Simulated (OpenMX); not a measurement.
**A series of single points on In**

System: In (Im-3m, 1 atom in the cell).
Method: Kohn-Sham DFT of a periodic cell, PBE, OpenMX 2013 PBE set, no spin polarisation (OpenMX 3.8.5).

The 7 runs differ only in the geometry, by an even scaling of the cell at fixed fractional positions. The structure derives from a Materials Project entry.

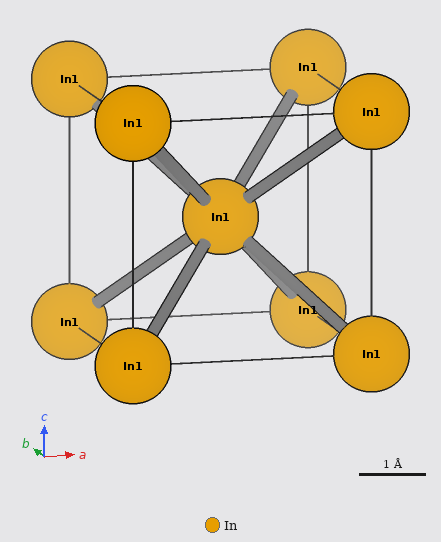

Figure 1. The structure of run 4 (ball-and-stick view of the cell 2 times as large as that of the calculation, set on its symmetry axes, seen slightly off an axis; atoms are numbered from 1 in the order of the input).

**Input of run 4**
```
System.CurrrentDirectory             ./
System.Name                          In
DATA.PATH                            ./DFT_DATA13
level.of.stdout                      1
level.of.fileout                     1
Species.Number                       1
<Definition.of.Atomic.Species
  In  In7.0-s3p2d2           In_PBE13
Definition.of.Atomic.Species>

Atoms.Number                         1
Atoms.SpeciesAndCoordinates.Unit     FRAC
<Atoms.SpeciesAndCoordinates
    1  In    0.0000000000    0.0000000000    0.0000000000   6.500  6.500
Atoms.SpeciesAndCoordinates>

Atoms.UnitVectors.Unit               Ang
<Atoms.UnitVectors
    -1.8825252400    1.8825252400    1.8825252400
     1.8825252400   -1.8825252400    1.8825252400
     1.8825252400    1.8825252400   -1.8825252400
Atoms.UnitVectors>

scf.XcType                           GGA-PBE
scf.SpinPolarization                 off
scf.ElectronicTemperature            580.226
scf.energycutoff                     260.0
scf.maxIter                          100
scf.EigenvalueSolver                 band
scf.Kgrid                            11 11 11
scf.Mixing.Type                      rmm-diisk
scf.Init.Mixing.Weight               0.05
scf.Min.Mixing.Weight                0.001
scf.Max.Mixing.Weight                0.3
scf.Mixing.History                   25
scf.Mixing.StartPulay                8
scf.criterion                        1.0e-8
scf.stress.tensor                    on
MD.Type                              nomd
```

Command:
```bash
openmx In.dat -nt 1 > In.std
```

Lattice vectors (Å) and fractional positions of run 4:
```
  -1.882525    1.882525    1.882525
   1.882525   -1.882525    1.882525
   1.882525    1.882525   -1.882525
In  0.000000  0.000000  0.000000
```

Run 3 has the same physical settings and fractional positions; its lattice vectors (Å) are:
```
  -1.869890    1.869890    1.869890
   1.869890   -1.869890    1.869890
   1.869890    1.869890   -1.869890
```

**Results, with one run withheld**

| run | volume per atom (Å³) | free energy per atom, from the lowest run given (meV) |
| --- | --- | --- |
| 1 | 25.085 | 44.96 |
| 2 | 25.618 | 29.29 |
| 3 | 26.152 | ? |
| 4 | 26.686 | 9.23 |
| 5 | 27.220 | 3.65 |
| 6 | 27.753 | 0.45 |
| 7 | 28.287 | 0.00 |

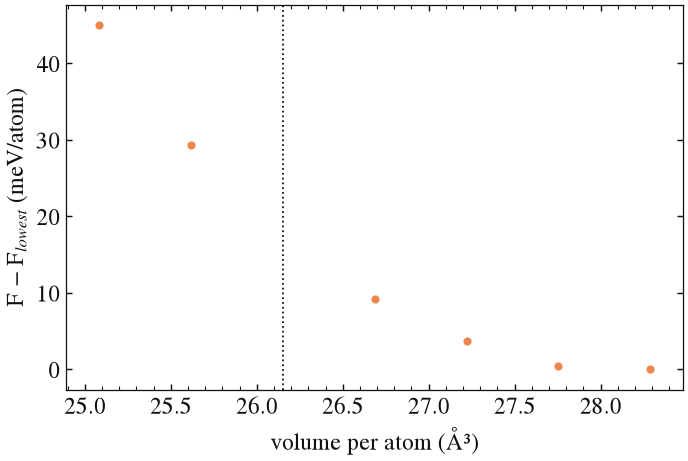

Figure 2. Free energy per atom of the runs given; the dotted line marks run 3.

Fit the runs given and predict run 3.

A cubic polynomial in V^(−2/3) (the Birch–Murnaghan form), fitted to the 6 runs given, misses them by at most 0.18 meV per atom. With x = V^(−2/3) − 0.11184 Å⁻², it reads F = 8.4883 + 4479.4 x + 6.009e+05 x² + 4.3903e+06 x³ (meV per atom). At run 3 it gives 17.60 meV per atom, and the run itself gives 17.55. The fit has its minimum at 28.196 Å³ per atom, where V d²F/dV² gives 32.3 GPa: the bulk modulus at this level, since symmetry fixes the shape and the positions.

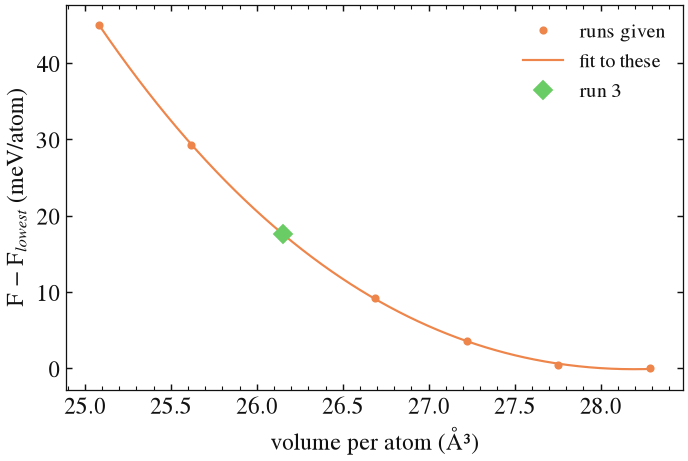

Figure 3. The fit and the withheld run.

**Some lines of the output (run 3)**
```
[...]
  Cell_Volume =    176.483861441140 (Bohr^3)
        Total energy (Hartree) at MD = 1
   kloop=0
   kloop=1
   kloop=665
```

Notes: With a small basis of atomic orbitals these values can differ much from converged plane-wave results.

Time and hardware: 7 timed runs behind this (PBE single point) needed 30 to 36 s of wall time each (median 32 s), on one thread of Intel Xeon Platinum 8375C (Ice Lake). The hosts were shared with other jobs, which can slow a run.
